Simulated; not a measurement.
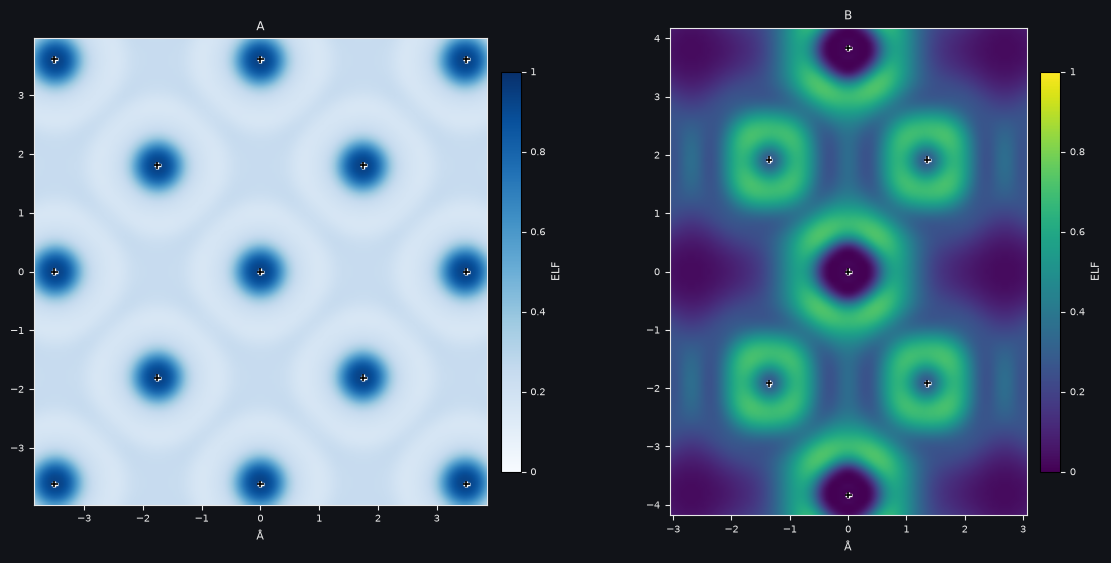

The electron localisation function of 2 systems, each on a plane through atoms (crosses mark nuclei in the plane).

All numbers below come from DFT PBEsol, scalar-relativistic, plane waves, PAW.

System 1: PIr₂, the (110) plane of the conventional cell. Space group Fm-3m; changed on purpose from its base cell (volume × 0.94); computed pressure about 22 GPa in this cell; computed without spin polarisation.

```xyz
12
Lattice="5.4197 0.0000 0.0000 0.0000 5.4197 0.0000 0.0000 0.0000 5.4197" Properties=species:S:1:pos:R:3 pbc="T T T"
P     0.0000    0.0000    0.0000
P     2.7099    2.7099    0.0000
P     2.7099    0.0000    2.7099
P     0.0000    2.7099    2.7099
Ir    1.3549    1.3549    1.3549
Ir    4.0648    4.0648    1.3549
Ir    4.0648    1.3549    4.0648
Ir    1.3549    4.0648    4.0648
Ir    4.0648    1.3549    1.3549
Ir    1.3549    4.0648    1.3549
Ir    1.3549    1.3549    4.0648
Ir    4.0648    4.0648    4.0648
```

System 2: Cu, the (11̄0) plane of the conventional cell. Space group I4/mmm; changed on purpose from its base cell (strain +0.000 along x and y, -0.030 along z, atoms carried along); computed without spin polarisation.

```cif
data_structure
_symmetry_space_group_name_H-M 'P 1'
_symmetry_Int_Tables_number 1
_cell_length_a 2.5562
_cell_length_b 2.5562
_cell_length_c 3.5065
_cell_angle_alpha 90.000
_cell_angle_beta 90.000
_cell_angle_gamma 90.000
_cell_volume 22.91
loop_
_atom_site_label
_atom_site_type_symbol
_atom_site_fract_x
_atom_site_fract_y
_atom_site_fract_z
_atom_site_occupancy
Cu1 Cu 0.00000 0.00000 0.00000 1
Cu2 Cu 0.50000 0.50000 0.50000 1
```

Match each panel to its system.

Panel A is system 2, Cu: the plane holds Cu. Cu–Cu (2.52 Å): the ELF is about 0.20 at the midpoint (no localised pair shows between them). Panel B is system 1, PIr₂: the plane holds P and Ir. P–Ir (2.35 Å): the ELF peaks at about 0.70 in the valence shell of P, 0.8 Å from its nucleus, and is about 0.45 at the midpoint.

Of two timed runs behind this (PBEsol single point), the shorter took 6.6 s of wall time and the longer 8.7 s, on one thread of Arm Neoverse V2. Launch command: `dft run input.yaml --threads 1 --pin off --max-ram 2560MiB --backend cpu --events-out ev --progress --plain --runs-dir out`. The hosts were shared, so the times are rough. The program was a development build.
